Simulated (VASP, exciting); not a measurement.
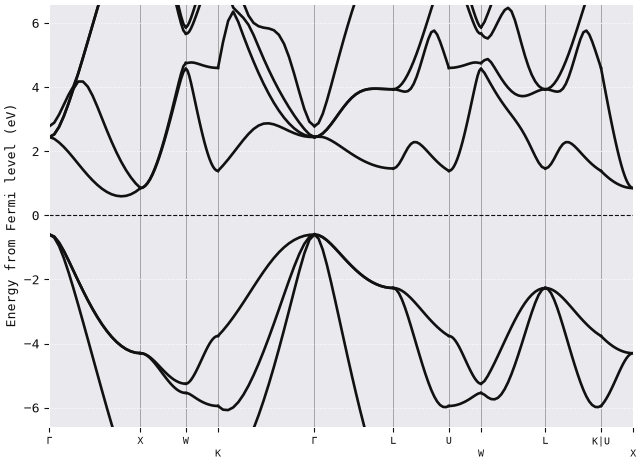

Band structure. Energies are counted from the Fermi level, put mid-gap where there is a gap.

Q: Which system does the plot belong to?
A. zincblende BAs, space group F-43m, 2 atoms in the primitive cell (cubic a = 4.955 Å); PBE
B. bcc Li, space group Im-3m (No. 229), 1 atom in the primitive cell, volume scaled by a factor 1.25 (cubic a = 3.780 Å); BLYP
C. CdI2-type PdTe$_{2}$, space group P-3m1 (No. 164), 3 atoms in the cell (a = 4.037 Å, c = 5.126 Å (hexagonal axes)); LDA

A: A. The material is gapped. The gap along this path is 1.19 eV and indirect, from the valence-band top at Γ to the conduction-band bottom between Γ and X; the smallest direct gap is 3.04 eV, at Γ. Three bands meet at the valence-band top at Γ: it is triply degenerate (spin aside). The top valence band spans 4.7 eV and the lowest conduction band 4.0 eV. A face-centred cubic lattice: the path Γ–X–W–K–Γ–L–U–W–L–K|U–X runs through the special points of its Brillouin zone.

Method: PBE, VASP PAW PBE potentials, release 64 (B, As), no spin polarisation, no spin-orbit coupling, 2×2×2 k mesh, 520 eV cutoff (VASP 6.6.1).

The k mesh is coarse (spacing up to 1.10 Å⁻¹), so the values aren't converged. Spin-orbit coupling is left out, which matters for As. LDA, GGA and most meta-GGA functionals understate gaps. The cell was derived from a database entry in an earlier step, so it needn't be the measured one.
